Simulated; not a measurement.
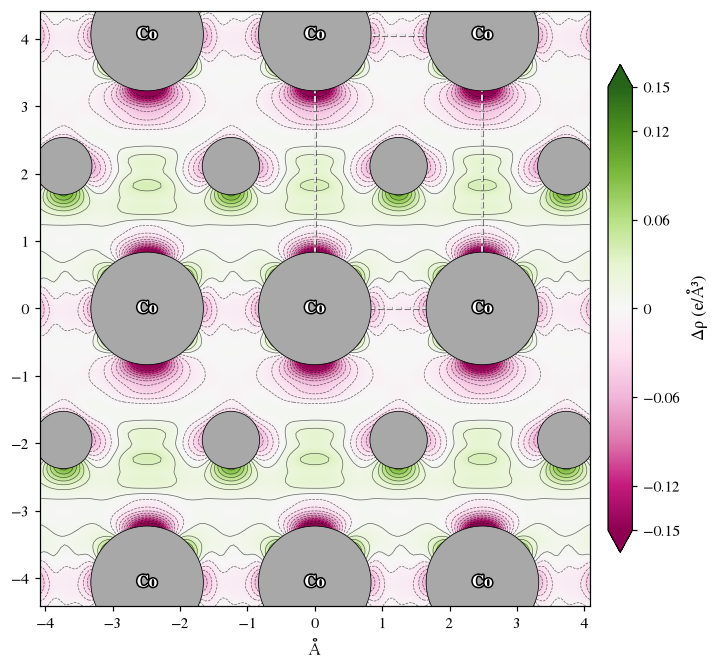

Co. Difference of the valence pseudo-densities of two functionals at the same geometry, on the (010) plane of the calculation cell: one of r2SCAN50 and r2SCANH less the other.

Space group P-3m1; a cell that goes back to a database of computed crystals (as listed there, or changed since), not necessarily the ambient phase; spin-polarised.

Both computed with an electronic-structure code (plane waves, PAW), on the same k-point mesh. Grey discs cover the atomic cores.

```
Co
1.0
     2.48736    0.00000    0.00000
    -1.24368    2.15412    0.00000
     0.00000    0.00000    4.06329
Co
2
Direct
  0.33333 0.66667 0.74014
  0.66667 0.33333 0.25986
```

Q: Which was subtracted from which, and what does the map show?

A: It is r2SCAN50 less r2SCANH. Against r2SCANH, r2SCAN50 gives less density around Co (−0.011 e/Å³ on average at 1.0 Å from the nucleus) and a change of −0.014 e/Å³ at the midpoint of Co–Co.

Run times: of two timed runs behind this (inputs of 2 atoms), the shorter needed 1.7 min of wall time and the longer 2.8 min, on 2 threads of Arm Neoverse V1 or Intel Xeon Platinum 8259CL (Skylake/Cascade Lake). The hosts were shared, and the program was a development build.
